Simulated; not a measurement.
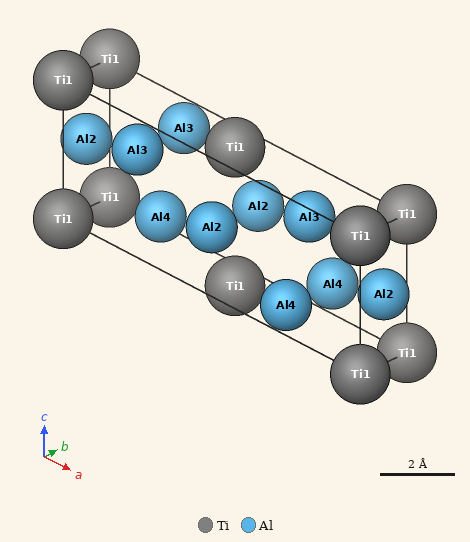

Fig. 1: The input geometry of run A (spheres-only view of the cell 2 times as large as that of the calculation, set on its symmetry axes, seen slightly off an axis; atoms are numbered from 1 in the order of the input). An atom can appear more than once, as a periodic image.

**TiAl$_{3}$: a changed input and its effect**

System: TiAl$_{3}$ (C2/m, 4 atoms in the cell).
Method of run A: DFT PBE, scalar-relativistic, plane waves, PAW, PAW set soft_1, no spin polarisation.

The structure derives from a Materials Project entry. Text and figures count atoms from 1; the logs count them from 0 in places.

### The input, run A
```yaml
crystal:
  lattice:
    - [-1.9225789803, 1.9225789803, 4.31113511]
    - [1.9225789803, -1.9225789803, 4.31113511]
    - [1.9225789803, 1.9225789803, -4.31113511]
  atoms:
    - { symbol: Ti, position: [0.0, 0.0, 0.0] }
    - { symbol: Al, position: [0.5, 0.5, 0.0] }
    - { symbol: Al, position: [0.75, 0.2195721213, 0.4695721213] }
    - { symbol: Al, position: [0.25, 0.7804278787, 0.5304278787] }
basis:
  ecutwfc: 520.0
kpoints:
  mp_grid: { grid: [14, 14, 14] }
hamiltonian:
  xc: pbe
  pseudopotentials: { kind: paw, paw: { folder: soft_1 } }
scf:
  occupations: { method: gaussian, width: 0.15 }
output:
  forces: true
  stress: true
  eigenvalues: true
```

Command:
```bash
dft run input.yaml --threads 2 --pin off --max-ram 4096MiB --backend cpu --events-out ev --progress --plain --runs-dir out
```

Hardware: 2 threads of Arm Neoverse N1, 98 GiB of memory available, shared host.

### Output, shortened to warnings, some set-up lines, iterations and results (run A)
```
Basis set: ecut = 520 eV, 1737 PW (Γ), exchange–correlation on 80×80×80 points (8 copies of the dense FFT grid, shifted against one another)
Symmetry: 4 space group operations
k-points: 744 of 2744
Initial density: superposition of atomic densities (chi_scale 0.1, normalization cell, long waves kept (reshape's long-wave potential 0.00 eV rms))
[...]
SCF iter   1: F=—  HF=-4113.928101 eV  |F-HF|=—  |Δ(HF+E_count)|=         —  Δρ=3.00e-2  dr2=6.94e-1  ethr=3.10e-3  ⟨swp⟩=5.2  Hψ=57198  notcnv=0
SCF iter   2: F=—  HF=-4113.767855 eV  |F-HF|=—  |Δ(HF+E_count)|=   1.60e-1  Δρ=1.89e-2  dr2=3.04e-1  ethr=3.10e-3  ⟨swp⟩=2.0  Hψ=20168  notcnv=0  defer=3
SCF iter   3: F=—  HF=-4113.628155 eV  |F-HF|=—  |Δ(HF+E_count)|=   1.40e-1  Δρ=2.00e-3  dr2=2.86e-3  ethr=1.45e-3  ⟨swp⟩=2.7  Hψ=18836  notcnv=0  defer=4
SCF iter   4: F=—  HF=-4113.626902 eV  |F-HF|=—  |Δ(HF+E_count)|=   1.25e-3  Δρ=4.63e-4  dr2=1.20e-4  ethr=1.36e-5  ⟨swp⟩=2.5  Hψ=18104  notcnv=0  defer=4
SCF iter   5: F=—  HF=-4113.626863 eV  |F-HF|=—  |Δ(HF+E_count)|=   3.89e-5  Δρ=7.57e-5  dr2=5.68e-6  ethr=5.72e-7  ⟨swp⟩=2.0  Hψ=16025  notcnv=0  defer=4
SCF iter   6: F=—  HF=-4113.626861 eV  |F-HF|=—  |Δ(HF+E_count)|=   2.30e-6  Δρ=1.83e-5  dr2=2.00e-7  ethr=2.70e-8  ⟨swp⟩=2.4  Hψ=14659  notcnv=0  defer=8
SCF iter   7: F=-4113.626861 eV  HF=-4113.626861 eV  |F-HF|=4.04e-9  |Δ(HF+E_count)|=   3.03e-8  Δρ=3.49e-6  dr2=7.72e-9  ethr=4.76e-10  ⟨swp⟩=4.6  Hψ=45266  notcnv=0
SCF 1 converged in 7 iterations: F = -4113.626861 eV  dr2 = 7.72e-9
SCF converged after 7 iterations
Free energy (F): -4113.626861 eV
Harris-Foulkes:  -4113.626861 eV  (|F-HF|=4.04e-9)
Internal energy: -4113.607152 eV  (E = F + TS)
E sigma→0 (E₀):  -4113.617006 eV
Entropy (-TS):   -0.019709 eV (-4.927 meV/atom)
Fermi energy:    9.463523 eV
--- Per-component energies (eV) ---
  E_band       = -155.382072
  E_kinetic    = 350.296085
  E_local      = -1256.123083  (includes V_loc(G=0)·N_el)
  E_nonlocal   = 92.214021
  E_hartree    = 538.637851
  E_xc         = -230.327878
  E_vxc        = -234.420779  (∫ρ·V_xc dr)
  E_paw        = -2451.050108  (= ΣΔE_a)
  E_vpaw       = -184.621362  (= ΣTr[D̂ρ^β])
  E_aug_tail   = -0.000022  (compensation charges beyond the density's cutoff)
  E_ewald      = -1157.254017
  E_smearing   = -0.019709  (= −TS)
  E_closure    = -0.000000  (closes the sum)
  Σ components = -4113.626861   (vs F -4113.626861, Δ=0.00e0)
--- Forces (eV/Å), atoms counted from 1 ---
  atom   1  Ti     0.00000000     0.00000000     0.00000000
  atom   2  Al     0.00000000     0.00000000     0.00000000
  atom   3  Al     1.29692726     0.00000000    -0.01466708
  atom   4  Al    -1.29692726     0.00000000     0.01466708
  max |Σ_I F_I| component: 1.73e-18 eV/Å
--- Stress (GPa, compression-positive) ---
        1.072540       0.000000       1.048675
        0.000000       1.806622       0.000000
        1.048675       0.000000       0.170400
  P = ⅓ Tr σ = 1.0165 GPa (10.165 kbar)
```

The input of run B differs as follows (lines with − go, lines with + come):
```diff
-    - { symbol: Al, position: [0.75, 0.2195721213, 0.4695721213] }
-    - { symbol: Al, position: [0.25, 0.7804278787, 0.5304278787] }
+    - { symbol: Al, position: [0.75, 0.2347860607, 0.4847860607] }
+    - { symbol: Al, position: [0.25, 0.7652139393, 0.5152139393] }
```

What does this change do to the results?

With the same functional and potentials, run B lies 28.3 meV per atom lower. The pressure goes from 1.02 to 0.25 GPa. The largest force goes from 1.297 to 0.640 eV/Å. The number of SCF iterations is the same.

### Output, shortened to warnings, some set-up lines, iterations and results (run B)
```
Basis set: ecut = 520 eV, 1737 PW (Γ), exchange–correlation on 80×80×80 points (8 copies of the dense FFT grid, shifted against one another)
Symmetry: 4 space group operations
k-points: 744 of 2744
Initial density: superposition of atomic densities (chi_scale 0.1, normalization cell, long waves kept (reshape's long-wave potential 0.00 eV rms))
[...]
SCF iter   1: F=—  HF=-4114.018841 eV  |F-HF|=—  |Δ(HF+E_count)|=         —  Δρ=2.91e-2  dr2=6.39e-1  ethr=3.10e-3  ⟨swp⟩=5.1  Hψ=56938  notcnv=0
SCF iter   2: F=—  HF=-4113.873689 eV  |F-HF|=—  |Δ(HF+E_count)|=   1.45e-1  Δρ=1.85e-2  dr2=2.84e-1  ethr=3.04e-3  ⟨swp⟩=2.0  Hψ=20154  notcnv=0  defer=2
SCF iter   3: F=—  HF=-4113.741030 eV  |F-HF|=—  |Δ(HF+E_count)|=   1.33e-1  Δρ=1.91e-3  dr2=2.44e-3  ethr=1.35e-3  ⟨swp⟩=2.9  Hψ=18960  notcnv=0  defer=3
SCF iter   4: F=—  HF=-4113.739937 eV  |F-HF|=—  |Δ(HF+E_count)|=   1.09e-3  Δρ=4.46e-4  dr2=9.93e-5  ethr=1.16e-5  ⟨swp⟩=2.5  Hψ=18407  notcnv=0  defer=3
SCF iter   5: F=—  HF=-4113.739906 eV  |F-HF|=—  |Δ(HF+E_count)|=   3.04e-5  Δρ=7.46e-5  dr2=5.60e-6  ethr=4.73e-7  ⟨swp⟩=2.0  Hψ=15956  notcnv=0  defer=7
SCF iter   6: F=—  HF=-4113.739905 eV  |F-HF|=—  |Δ(HF+E_count)|=   9.85e-7  Δρ=1.75e-5  dr2=2.06e-7  ethr=2.67e-8  ⟨swp⟩=2.2  Hψ=13653  notcnv=0  defer=7
SCF iter   7: F=-4113.739905 eV  HF=-4113.739905 eV  |F-HF|=4.80e-9  |Δ(HF+E_count)|=   2.69e-8  Δρ=3.41e-6  dr2=7.69e-9  ethr=4.76e-10  ⟨swp⟩=4.5  Hψ=44296  notcnv=0
SCF 1 converged in 7 iterations: F = -4113.739905 eV  dr2 = 7.69e-9
SCF converged after 7 iterations
Free energy (F): -4113.739905 eV
Harris-Foulkes:  -4113.739905 eV  (|F-HF|=4.80e-9)
Internal energy: -4113.720067 eV  (E = F + TS)
E sigma→0 (E₀):  -4113.729986 eV
Entropy (-TS):   -0.019839 eV (-4.960 meV/atom)
Fermi energy:    9.464070 eV
--- Per-component energies (eV) ---
  E_band       = -155.222077
  E_kinetic    = 350.062797
  E_local      = -1255.197847  (includes V_loc(G=0)·N_el)
  E_nonlocal   = 92.046396
  E_hartree    = 538.378406
  E_xc         = -230.252030
  E_vxc        = -234.329934  (∫ρ·V_xc dr)
  E_paw        = -2450.981753  (= ΣΔE_a)
  E_vpaw       = -184.557454  (= ΣTr[D̂ρ^β])
  E_aug_tail   = -0.000021  (compensation charges beyond the density's cutoff)
  E_ewald      = -1157.776015
  E_smearing   = -0.019839  (= −TS)
  E_closure    = 0.000000  (closes the sum)
  Σ components = -4113.739905   (vs F -4113.739905, Δ=0.00e0)
--- Forces (eV/Å), atoms counted from 1 ---
  atom   1  Ti     0.00000000     0.00000000     0.00000000
  atom   2  Al     0.00000000     0.00000000     0.00000000
  atom   3  Al     0.63961650     0.00000000    -0.00357151
  atom   4  Al    -0.63961650     0.00000000     0.00357151
  max |Σ_I F_I| component: 0.00e0 eV/Å
--- Stress (GPa, compression-positive) ---
        0.295045       0.000000       0.534960
        0.000000       0.464227       0.000000
        0.534960       0.000000      -0.017818
  P = ⅓ Tr σ = 0.2472 GPa (2.472 kbar)
```

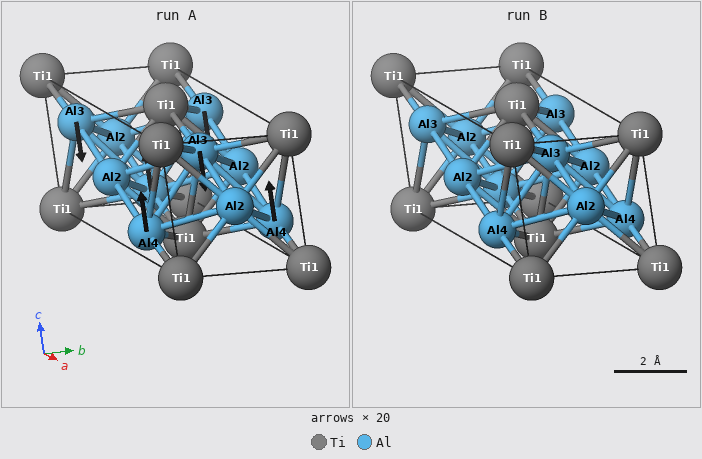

Fig. 2: The two input geometries at one scale (ball-and-stick view of the cell 2 times as large as that of the calculation, set on its symmetry axes, seen slightly off an axis). The black arrows on the first give the shifts of the atoms relative to the cell, magnified 20 times. The largest moves, 0.059 Å, are those of Al3 and Al4. Ti stays in place. The cell stays as it was. Among the contacts that change: Al3–Al4 2.889 → 2.803 Å, Ti1–Al3 2.968 → 2.928 Å, Al2–Al3 2.968 → 2.928 Å.

### The two runs side by side

| quantity | run A | run B |
| --- | --- | --- |
| outcome | converged | converged |
| free energy per atom (eV) | −1028.4067 | −1028.4350 |
| energy per atom, smearing taken to zero (eV) | −1028.4043 | −1028.4325 |
| gap on the mesh (eV) | 0.00 | 0.00 |
| pressure (GPa) | 1.02 | 0.25 |
| largest force (eV/Å) | 1.297 | 0.640 |
| SCF iterations | 7 | 7 |
| irreducible k-points | 744 | 744 |
| plane waves at Γ | 1737 | 1737 |
| wall time (shared host) | 58 s | 58 s |
